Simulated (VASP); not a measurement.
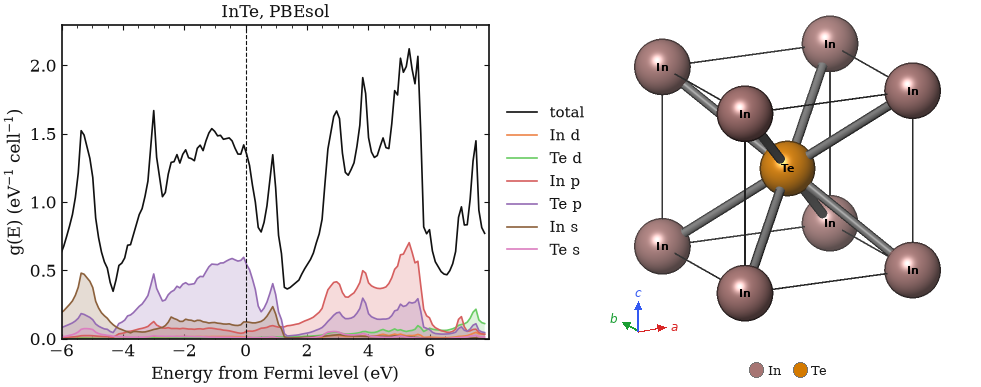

Density of states, beside the structure. Energies are counted from the Fermi level. The partial curves are projected inside the PAW spheres; the rest of the total lies in parts that aren't drawn and between the spheres.

The VASP input:

POSCAR:
```
InTe
1.0
    3.8823560000      0.0000000000      0.0000000000
    0.0000000000      3.8823560000      0.0000000000
    0.0000000000      0.0000000000      3.8823560000
In Te
1 1
Direct
    0.0000000000      0.0000000000      0.0000000000
    0.5000000000      0.5000000000      0.5000000000
```

INCAR.step1:
```
PREC = Accurate
ENCUT = 520
EDIFF = 1E-6
ISMEAR = -1
SIGMA = 0.05
LREAL = False
LASPH = True
NELM = 100
ALGO = Fast
ISIF = 2
LWAVE = False
LCHARG = True
GGA = PS
NBANDS = 16
```

KPOINTS.step1:
```
Automatic mesh
0
Gamma
  11 11 11
```

INCAR.step2:
```
PREC = Accurate
ENCUT = 520
EDIFF = 1E-6
ISMEAR = -5
SIGMA = 0.05
LREAL = False
LASPH = True
NELM = 100
ALGO = Fast
ISIF = 2
LWAVE = False
LCHARG = False
GGA = PS
LORBIT = 10
NBANDS = 16
NEDOS = 2001
ICHARG = 11
```

KPOINTS.step2:
```
Automatic mesh
0
Gamma
  17 17 17
```

System: CsCl-type InTe, space group Pm-3m (No. 221), 2 atoms in the cell.

Computed with VASP 6.6.1: PBEsol, VASP PAW PBE potentials, release 64 (In_d, Te), no spin polarisation, no spin-orbit coupling, 11×11×11 k mesh in the self-consistent step, 520 eV cutoff, Fermi-Dirac smearing of 0.05 eV.

Metal or insulator, and how many states lie at the Fermi level?

Answer. It is a metal. The density of states at the Fermi level is about 1.3 per eV and cell (mean within 0.25 eV), or 0.65 per atom.

Which states dominate at the Fermi level?

Answer. By projected weight, the states within 0.3 eV of the Fermi level are Te p (74 %) and In s (16 %).

The density of states was taken on a 17×17×17 mesh with the tetrahedron method. The PAW data sets were made with another functional. Spin-orbit coupling is left out, which matters for Te and In. The usual form of InTe is tetragonal (TlSe-type).

Run time: the VASP run behind this (2 atoms in its input) took 79 s of wall time on one MPI rank of Intel Xeon Platinum 8488C (Sapphire Rapids). Command: `mpirun -np 1 vasp_std > vasp.out`. The host was shared, so the time is rough.
